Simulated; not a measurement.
## A point defect in ZrO2: an electron-density study

Supercell: a = 7.67 Å, b = 6.90 Å, c = 10.85 Å, α = 90.00°, β = 90.00°, γ = 90.00°.

Theory: DFT PBE, scalar-relativistic, plane waves, PAW.

Core electrons are frozen (PAW), so the maps are meaningful between the atoms, not at the nuclei.

### 1. The defect

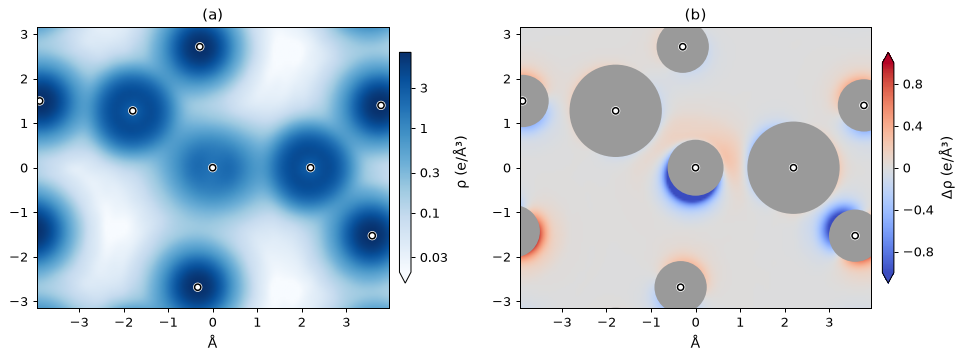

A point defect in ZrO2, in a 48-site supercell (relaxed): (a) valence pseudo-density and (b) its difference from the perfect crystal, on a plane through the defect site (centre) and two of its neighbours; periodic copies of the defect may show near the edges. Circles mark nuclei; grey discs cover the cores in (b).

Host space group Pnma; k mesh 2×2×1, Gaussian smearing of 0.05 eV; spin-polarised. The host cell comes from a database of computed structures, not from a measurement. Periodic copies of the defect are only 6.9 Å apart, so its states may overlap. The defect started at one place with small seeded moments; other sites and spin states weren't tried.

> Which defect is it: a zirconium vacancy, C on an oxygen site or interstitial H?

C on an oxygen site: the site holds an atom whose density differs from that of its host twins. Counted by group (filled d shells left out), the cell holds 2 valence electrons fewer than the perfect one.

### 2. Spin

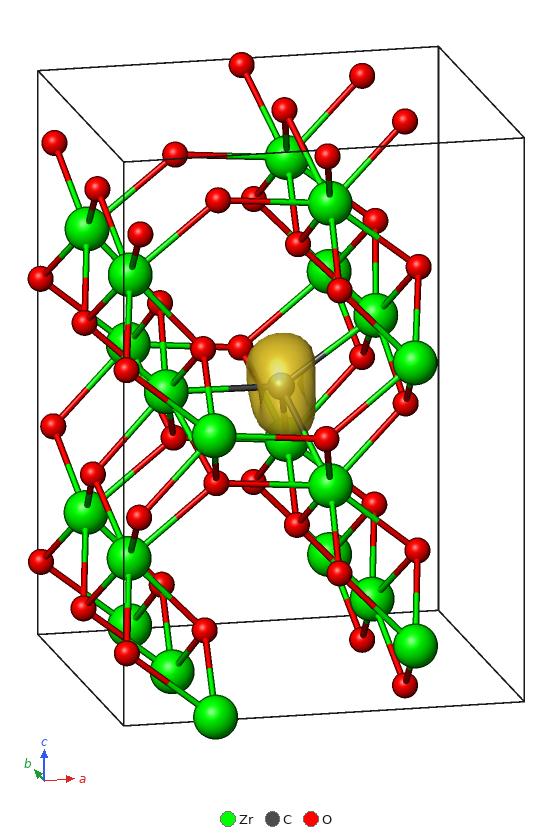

C on an oxygen site in ZrO2 (48-site supercell, relaxed). Spin density (up less down): yellow surfaces at +0.15, none at −0.15 e/Å³, in the supercell (defect at the centre) seen slightly off an axis.

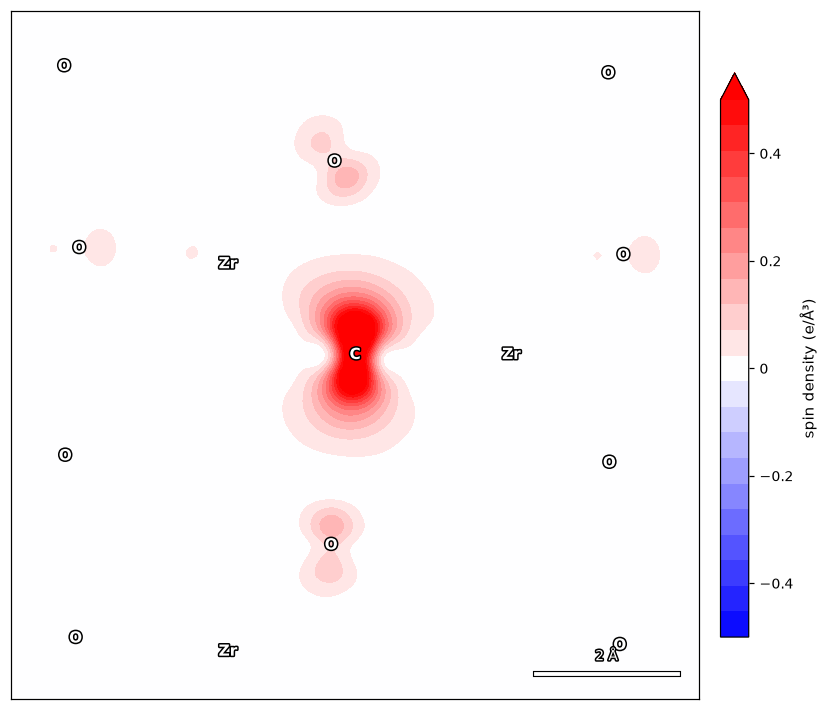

Second picture: a map on a plane through the defect site (centre) and two of its neighbours; periodic copies of the defect may show near the edges.

> What does the spin density show?

The supercell carries 2.0 μB. The unpaired spin is localised: about 90 % of it stands above the even share that like atoms far from the site hold, and about 75 % lies on the five atoms within 2.4 Å of the site, out of 48. The largest shares are on the C atom at the site (65 %). Shares are sums over atomic cells sized by the Bader volumes, so neighbours' cells catch the tails of the central atom's orbitals, and their own moments can be near zero or opposite.

### 3. States near the Fermi level

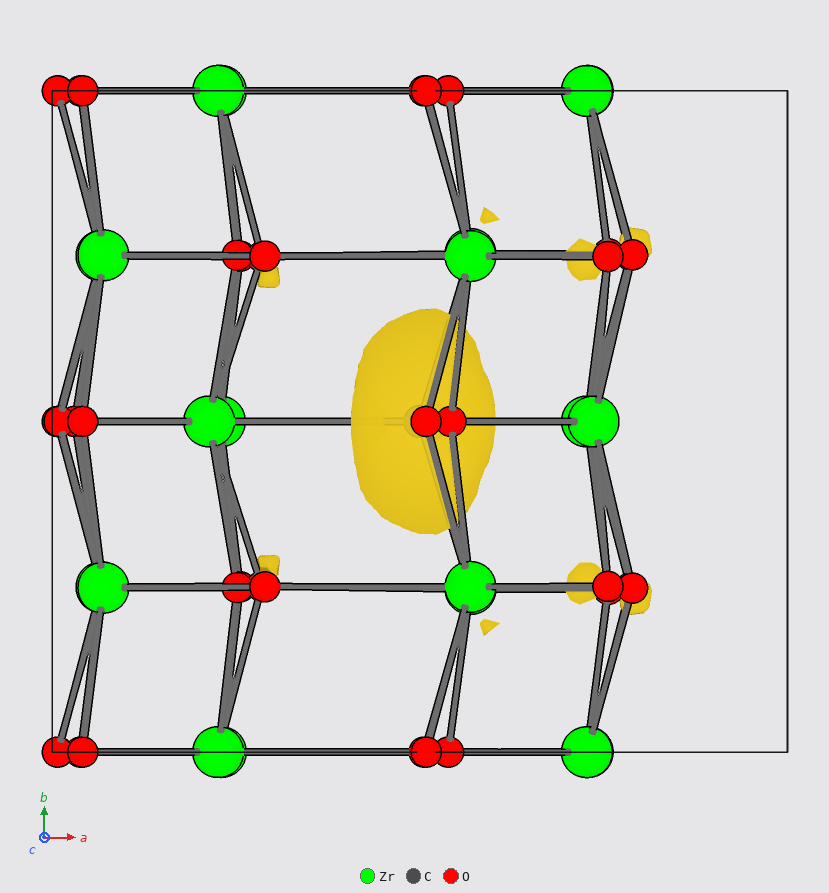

C on an oxygen site in ZrO2 (48-site supercell, relaxed). Density of the Kohn–Sham states between +0.30 and +0.64 eV from the Fermi level (set midway between the highest filled and lowest empty level), scaled to one electron: yellow surface at 0.04 1/Å³, in the supercell (defect at the centre) seen along the c axis.

> Describe this state.

The summed density of these states is localised: about 85 % of it stands above the even share that like atoms far from the site hold, and about 65 % lies on the five atoms within 2.4 Å of the site, out of 48. The largest shares are on the C atom at the site (50 %).
Shares are sums over atomic cells sized by the Bader volumes.
Projected on a minimal set of atomic orbitals, a measure other than the cells, its character is C 2p (50 %), Zr 4d (25 %) and O 2p (20 %).
The window holds 2 spin-orbitals, empty, all of one spin.
The perfect supercell's gap on this k mesh is 4.2 eV (semilocal functionals narrow gaps, and a coarse mesh can miss the band edges).

### 4. Changing the charge

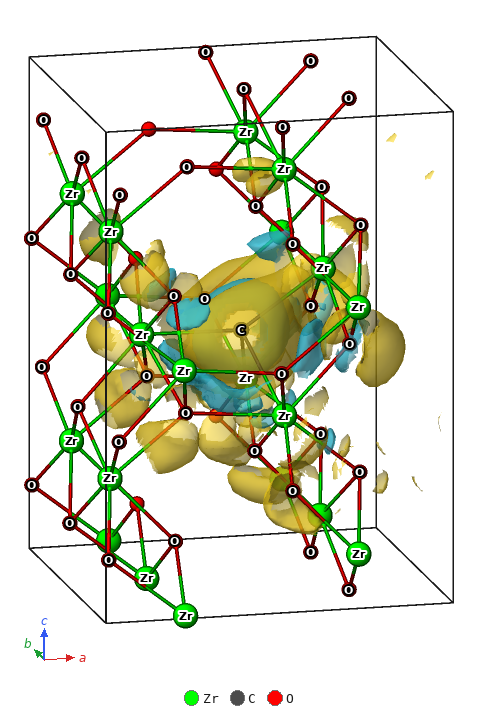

*C on an oxygen site in ZrO2 (48-site supercell, charge −1 at the neutral defect's positions). Change of density from the neutral defect, for each electron added, positive where density is gained: yellow surfaces at +0.006 and cyan ones at −0.006 1/Å³, in the supercell (defect at the centre) seen slightly off an axis (the regions close to the nuclei are left out). Cores are masked to 1.0 Å (Zr), 0.6 Å (C) and 0.6 Å (O).*

Host space group Pnma; k mesh 2×2×1, Gaussian smearing of 0.05 eV; spin-polarised; the charge is compensated by a uniform background, with no correction for the cell's size. The host cell comes from a database of computed structures, not from a measurement. Periodic copies of the defect are only 6.9 Å apart, so its states may overlap. The defect started at one place with small seeded moments; other sites and spin states weren't tried.

> Where does the charge come from or go?

The map is the change of the whole density, so it holds the host's screening as well as the carrier: about 30 % of it stands above the even share that like atoms far from the site hold, and about 30 % lies on the five atoms within 2.4 Å of the site, out of 48. The largest shares are on the C atom at the site (20 %).
- Shares are sums over atomic cells sized by the Bader volumes.
- The moment goes from 2.0 to 1.0 μB.
- The moment changes by about one μB, so the electron added is of one spin; this alone doesn't say whether it belongs to the defect or to a host band.

Run times: 5 timed runs behind this (inputs of 48 atoms) took 18 s to 5.5 min of wall time each (median 4.1 min), on 4 threads of Arm Neoverse N1. Launch command: `dft run input.yaml --threads 4 --pin off --max-ram 10240MiB --backend cpu --events-out ev --progress --plain --runs-dir out`. The machines were shared with other jobs. The program was a development build.
